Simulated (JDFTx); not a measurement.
# CdS (Greenockite) (P6_3mc) in JDFTx: reference runs

How does CdS (Greenockite) come out in PBEsol? The cell is run as given.

Program: JDFTx 1.7.0 (patched build). These are calculated values, not measurements. Logs are shortened: lines on timing, memory, paths and dates and some standing lists are left out, and cuts for length are marked. The log counts tension as positive stress, the text compression.

**The experiment to reproduce.**

From “Isotope dependence of band-gap energy”, 2008, arxiv:0807.2152, for a bulk crystal of CdS: band gap 2.5809 ± 0.0002 eV.

The runs below are set against these values where they give the same quantity.

### 1 The crystal as given

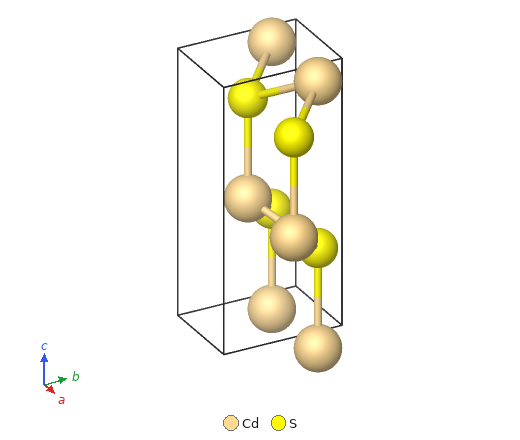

The structure, seen slightly off an axis (cadmium orange, sulfur yellow).

### 2 Single point, PBEsol

Contents of CdS.in:

```
lattice \
    7.8423634172    -3.9211817086     0.0000000000 \
    0.0000000000     6.7916859450     0.0000000000 \
    0.0000000000     0.0000000000    12.7310849016
coords-type Lattice
ion Cd     0.6666666667     0.3333333333     0.5000000000 1
ion Cd     0.3333333333     0.6666666667     0.0000000000 1
ion S      0.6666666667     0.3333333333     0.8750000000 1
ion S      0.3333333333     0.6666666667     0.3750000000 1

ion-species pseudo/Cd.upf
ion-species pseudo/S.upf
elec-cutoff 51 408
elec-ex-corr gga-PBEsol
kpoint-folding 7 7 4
elec-smearing Fermi 0.0018374661
elec-n-bands 34
electronic-SCF nIterations 100 energyDiffThreshold 1e-09
electronic-minimize nIterations 30 energyDiffThreshold 1e-7
converge-empty-states yes
forces-output-coords Cartesian

dump-name run.$VAR
dump End Ecomponents EigStats BandEigs Kpoints Forces Stress
```

Potentials or basis: PseudoDojo-SR-PBEsol-0.4.1-standard with smoothed tails.

Command:

```
$ jdftx -c 1 -i CdS.in -o CdS.out
```

What it wrote:

```text
*************** JDFTx 1.7.0 (patched build) ***************

Input parsed successfully to the following command list (including defaults):
[... the input with its defaults ...]

---------- Setting up symmetries ----------

Found 24 point-group symmetries of the bravais lattice
Found 12 space-group symmetries with basis
Applied RMS atom displacement 4.52779e-10 bohrs to make symmetries exact.

---------- Initializing the Grid ----------
R =
[      7.84236     -3.92118            0  ]
[            0      6.79169            0  ]
[            0            0      12.7311  ]
unit cell volume = 678.094
G =
[   0.801185   0.462564         -0  ]
[          0   0.925129          0  ]
[          0         -0   0.493531  ]
Minimum fftbox size, Smin = [  72  72  116  ]
Chosen fftbox size, S = [  72  72  120  ]

---------- Initializing tighter grid for wavefunction operations ----------
R =
[      7.84236     -3.92118            0  ]
[            0      6.79169            0  ]
[            0            0      12.7311  ]
unit cell volume = 678.094
G =
[   0.801185   0.462564         -0  ]
[          0   0.925129          0  ]
[          0         -0   0.493531  ]
Minimum fftbox size, Smin = [  52  52  84  ]
Chosen fftbox size, S = [  54  54  84  ]

---------- Exchange Correlation functional ----------
Initalized PBEsol GGA exchange.
Initalized PBEsol GGA correlation.

---------- Setting up pseudopotentials ----------
Width of ionic core gaussian charges (only for fluid interactions / plotting) set to 0

Reading pseudopotential file 'pseudo/Cd.upf':
  'Cd' pseudopotential, 'PBESOL' functional
  Generated using ONCVPSP code by D. R. Hamann
  20 valence electrons, 4 orbitals, 6 projectors, 1001 radial grid points, with lMax = 2
    4S    l: 0   occupation:  2.0   eigenvalue: -3.888393
    4P    l: 1   occupation:  6.0   eigenvalue: -2.458287
    4D    l: 2   occupation: 10.0   eigenvalue: -0.431057
    5S    l: 0   occupation:  2.0   eigenvalue: -0.209481
  Core radius for overlap checks: 1.32 bohrs.

Reading pseudopotential file 'pseudo/S.upf':
  'S' pseudopotential, 'PBESOL' functional
  Generated using ONCVPSP code by D. R. Hamann
  6 valence electrons, 2 orbitals, 6 projectors, 1001 radial grid points, with lMax = 2
    3S    l: 0   occupation:  2.0   eigenvalue: -0.631879
    3P    l: 1   occupation:  4.0   eigenvalue: -0.256451
  Core radius for overlap checks: 1.58 bohrs.

Initialized 2 species with 4 total atoms.

Folded 1 k-points by 7x7x4 to 196 k-points.

---------- Setting up k-points, bands, fillings ----------
Adding inversion symmetry to k-mesh for non-inversion-symmetric unit cell.
Reduced to 24 k-points under symmetry.
Computing the number of bands and number of electrons
Calculating initial fillings.
nElectrons:  52.000000   nBands: 34   nStates: 24

----- Setting up reduced wavefunction bases (one per k-point) -----
average nbasis = 11796.403 , ideal nbasis = 11796.121

---------- Setting up ewald sum ----------
Optimum gaussian width for ewald sums = 2.781827 bohr.
Real space sum over 1089 unit cells with max indices [  5  5  4  ]
Reciprocal space sum over 2873 terms with max indices [  6  6  8  ]

---------- Allocating electronic variables ----------
Initializing wave functions:  linear combination of atomic orbitals
Note: number of bands (34) exceeds available atomic orbitals (28)
Cd pseudo-atom occupations:   s ( 2 2 )  p ( 6 )  d ( 10 )
S pseudo-atom occupations:   s ( 2 )  p ( 4 )
	FillingsUpdate:  mu: +0.337279201  nElectrons: 52.000000
LCAOMinimize: Iter:   0  F: -356.2563866385268625  |grad|_K:  2.768e-03  alpha:  1.000e+00
	FillingsUpdate:  mu: +0.298085831  nElectrons: 52.000000
LCAOMinimize: Iter:   1  F: -356.3231892811385819  |grad|_K:  3.587e-05  alpha:  6.041e-01  linmin:  7.361e-02  cgtest: -2.256e-01
	FillingsUpdate:  mu: +0.297922798  nElectrons: 52.000000
LCAOMinimize: Iter:   2  F: -356.3232043864353500  |grad|_K:  9.319e-06  alpha:  8.924e-01  linmin:  2.483e-03  cgtest:  2.167e-01
	FillingsUpdate:  mu: +0.298026762  nElectrons: 52.000000
LCAOMinimize: Iter:   3  F: -356.3232051140106478  |grad|_K:  7.364e-07  alpha:  6.046e-01  linmin:  1.742e-06  cgtest:  1.374e-02
	FillingsUpdate:  mu: +0.298029108  nElectrons: 52.000000
LCAOMinimize: Iter:   4  F: -356.3232051208294706  |grad|_K:  4.088e-08  alpha:  9.054e-01  linmin: -2.320e-03  cgtest:  1.075e-02
LCAOMinimize: Converged (|Delta F|<1.000000e-06 for 2 iters).

-------- Electronic minimization -----------
Will mix electronic density at each iteration.
	FillingsUpdate:  mu: +0.298029108  nElectrons: 52.000000
	FillingsUpdate:  mu: +0.287748033  nElectrons: 52.000000
SCF: Cycle:  0   F: -356.453273011951694   dF: -1.301e-01   |Residual|: 1.849e-01   |deigs|: 1.119e-01
	FillingsUpdate:  mu: +0.270839075  nElectrons: 52.000000
SCF: Cycle:  1   F: -356.512138986593527   dF: -5.887e-02   |Residual|: 5.326e-02   |deigs|: 1.924e-02
	FillingsUpdate:  mu: +0.266033260  nElectrons: 52.000000
SCF: Cycle:  2   F: -356.515273236659368   dF: -3.134e-03   |Residual|: 1.384e-02   |deigs|: 3.627e-03
	FillingsUpdate:  mu: +0.266217752  nElectrons: 52.000000
SCF: Cycle:  3   F: -356.515353342007188   dF: -8.011e-05   |Residual|: 4.884e-03   |deigs|: 9.681e-04
	FillingsUpdate:  mu: +0.266446035  nElectrons: 52.000000
SCF: Cycle:  4   F: -356.515368229102990   dF: -1.489e-05   |Residual|: 8.338e-04   |deigs|: 7.464e-04
	FillingsUpdate:  mu: +0.266481767  nElectrons: 52.000000
SCF: Cycle:  5   F: -356.515372437905569   dF: -4.209e-06   |Residual|: 3.975e-04   |deigs|: 6.457e-05
	FillingsUpdate:  mu: +0.266558990  nElectrons: 52.000000
SCF: Cycle:  6   F: -356.515374551103378   dF: -2.113e-06   |Residual|: 1.428e-04   |deigs|: 5.522e-05
	FillingsUpdate:  mu: +0.266553101  nElectrons: 52.000000
SCF: Cycle:  7   F: -356.515375665307715   dF: -1.114e-06   |Residual|: 6.996e-05   |deigs|: 2.191e-05
	FillingsUpdate:  mu: +0.266557171  nElectrons: 52.000000
SCF: Cycle:  8   F: -356.515376251375528   dF: -5.861e-07   |Residual|: 5.412e-05   |deigs|: 1.807e-05
	FillingsUpdate:  mu: +0.266559721  nElectrons: 52.000000
SCF: Cycle:  9   F: -356.515376561247763   dF: -3.099e-07   |Residual|: 2.439e-05   |deigs|: 1.247e-05
	FillingsUpdate:  mu: +0.266560850  nElectrons: 52.000000
SCF: Cycle: 10   F: -356.515376737328154   dF: -1.761e-07   |Residual|: 1.416e-05   |deigs|: 9.750e-06
	FillingsUpdate:  mu: +0.266562852  nElectrons: 52.000000
SCF: Cycle: 11   F: -356.515376821361599   dF: -8.403e-08   |Residual|: 3.184e-06   |deigs|: 9.293e-06
	FillingsUpdate:  mu: +0.266562499  nElectrons: 52.000000
SCF: Cycle: 12   F: -356.515376861848267   dF: -4.049e-08   |Residual|: 3.660e-06   |deigs|: 6.549e-06
	FillingsUpdate:  mu: +0.266562529  nElectrons: 52.000000
SCF: Cycle: 13   F: -356.515376880246890   dF: -1.840e-08   |Residual|: 5.310e-06   |deigs|: 5.323e-06
	FillingsUpdate:  mu: +0.266562573  nElectrons: 52.000000
SCF: Cycle: 14   F: -356.515376889010838   dF: -8.764e-09   |Residual|: 6.440e-06   |deigs|: 4.972e-06
	FillingsUpdate:  mu: +0.266562585  nElectrons: 52.000000
SCF: Cycle: 15   F: -356.515376892928089   dF: -3.917e-09   |Residual|: 6.989e-06   |deigs|: 4.234e-06
	FillingsUpdate:  mu: +0.266562579  nElectrons: 52.000000
SCF: Cycle: 16   F: -356.515376894829899   dF: -1.902e-09   |Residual|: 7.190e-06   |deigs|: 8.303e-06
	FillingsUpdate:  mu: +0.266562626  nElectrons: 52.000000
SCF: Cycle: 17   F: -356.515376895617067   dF: -7.872e-10   |Residual|: 6.139e-06   |deigs|: 3.422e-06
	FillingsUpdate:  mu: +0.266562804  nElectrons: 52.000000
SCF: Cycle: 18   F: -356.515376896056296   dF: -4.392e-10   |Residual|: 4.617e-06   |deigs|: 4.720e-06
SCF: Converged (|Delta E|<1.000000e-09 for 2 iters).

Setting wave functions to eigenvectors of Hamiltonian
Converging empty states (this may take a while): |deigs|: 1.275e-05

# Stress tensor in Cartesian coordinates [Eh/a0^3]:
[  3.98508e-05            0            0  ]
[            0  3.98508e-05            0  ]
[            0            0  2.03072e-05  ]

# Ionic positions in lattice coordinates:
ion Cd   0.666666666666667   0.333333333333333   0.500000000000000 1
ion Cd   0.333333333333333   0.666666666666667   0.000000000000000 1
ion S   0.666666666666667   0.333333333333333   0.875000000000000 1
ion S   0.333333333333333   0.666666666666667   0.375000000000000 1

# Forces in Cartesian coordinates:
force Cd  -0.000000000000000  -0.000000000000000  -0.001269719769991 1
force Cd   0.000000000000000   0.000000000000000  -0.001269719769991 1
force S   0.000000000000000   0.000000000000000   0.001271854747184 1
force S  -0.000000000000000  -0.000000000000000   0.001271854747184 1

# Energy components:
   Eewald =     -197.7992659728130036
       EH =      130.8723632326718018
     Eloc =     -392.8464720993572996
      Enl =       11.0947903083327066
      Exc =      -54.4131576911494008
 Exc_core =       16.0266873183040737
       KE =      130.5496780292559720
-------------------------------------
     Etot =     -356.5153768747551339
       TS =        0.0000000213011558
-------------------------------------
        F =     -356.5153768960562957

IonicMinimize: Iter:   0  F: -356.515376896056296  |grad|_K:  7.337e-04
IonicMinimize: None of the convergence criteria satisfied after 0 iterations.

#--- Lowdin population analysis ---
# oxidation-state Cd +1.258 +1.258
# oxidation-state S -1.063 -1.063

Dumping 'run.eigStats' ...
	eMin: -3.473568 at state 0 ( [ +0.000000 +0.000000 +0.000000 ] spin 0 )
	HOMO: +0.246051 at state 0 ( [ +0.000000 +0.000000 +0.000000 ] spin 0 )
	mu  : +0.266564
	LUMO: +0.284865 at state 0 ( [ +0.000000 +0.000000 +0.000000 ] spin 0 )
	eMax: +0.599154 at state 9 ( [ +0.000000 +0.428571 +0.000000 ] spin 0 )
	HOMO-LUMO gap: +0.038814
	Optical gap  : +0.038814 at state 0 ( [ +0.000000 +0.000000 +0.000000 ] spin 0 )
Done!
[note: mu as printed may lie anywhere between the filled and the empty levels]
```

It took 10 min on 1 thread of Arm Neoverse V1, shared host; peak memory 0.57 GiB.

Results:

```
Free energy            : -9701.2776 eV
Pressure               : -1.0 GPa
Largest force          : 0.065 eV/Å
Band gap on the k mesh : 1.06 eV, direct
Loewdin charges        : Cd +1.26; S -1.06 e
```

Forces on the atoms (eV/Å):
```
Cd   0.000  0.000 -0.065
Cd   0.000  0.000 -0.065
S    0.000  0.000  0.065
S    0.000  0.000  0.065
```

Stress tensor (GPa, compression positive):
```
-1.17  0.00  0.00
 0.00 -1.17  0.00
 0.00  0.00 -0.60
```

Caveat: the atomic charges don't sum to the cell's charge.

### 3 How close it comes

Step 2. A measured gap of CdS is 2.5809 eV (quoted in “Isotope dependence of band-gap energy”, 2008, arxiv:0807.2152); the calculated 1.06 eV misses it by -1.52 eV. So large a miss can be the level of theory's own, or it may mean another phase, state or a wrong row. Spin-orbit coupling on Cd is left out. The value is that of PBEsol, without temperature or zero-point motion. Semilocal functionals fall short of measured gaps as a rule.
